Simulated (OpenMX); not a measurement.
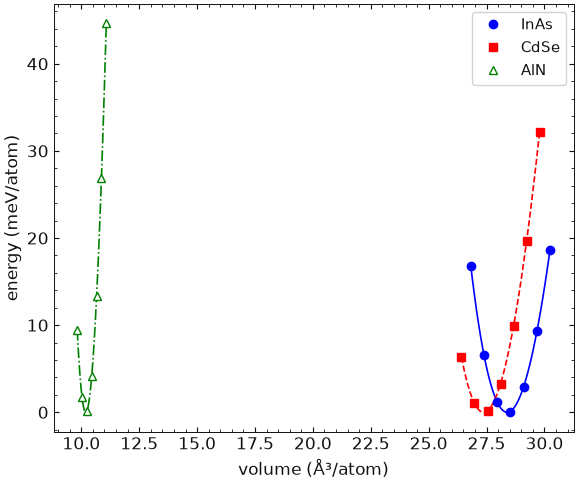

**Figure.** Energy against volume, with one curve for each compound, for AlN, CdSe and InAs (all in space group P6_3mc (No. 186)).

Settings that differ: InAs: k mesh 7×7×5; CdSe: k mesh 7×7×5; AlN: k mesh 11×11×7.

The fitted equilibrium volumes, smallest first, are AlN 10.192, CdSe 27.373, InAs 28.391 Å³/atom. The fitted bulk moduli, smallest first, are InAs 55.7, CdSe 56.8, AlN 214.0 GPa.

Calculation (OpenMX 3.8.5): DFT in numerical atomic orbitals with pseudopotentials, no spin polarisation; energies at scaled volumes of the given cell, shape and fractions fixed, counted from the fit's minimum, third-order Birch-Murnaghan fit. Level: LDA.

occupations Fermi–Dirac; smearing width 0.05 eV; potentials OpenMX 2013 LDA set.

Keep in mind: few d functions beyond semicore (InAs); the atomic fractions, and in a volume scan the shape, are frozen while scaling, which makes layered, chain and framework solids too stiff.

Time and hardware: 21 of the runs behind this (LDA single point; inputs of 4 atoms) needed 1.7 to 2.6 min of wall time each (median 2 min), on one thread of various Arm Neoverse and Intel Xeon processors. Launch command of the longest: `openmx AlN.dat -nt 1 > AlN.std`. The hosts were shared with other jobs, which can slow a run.
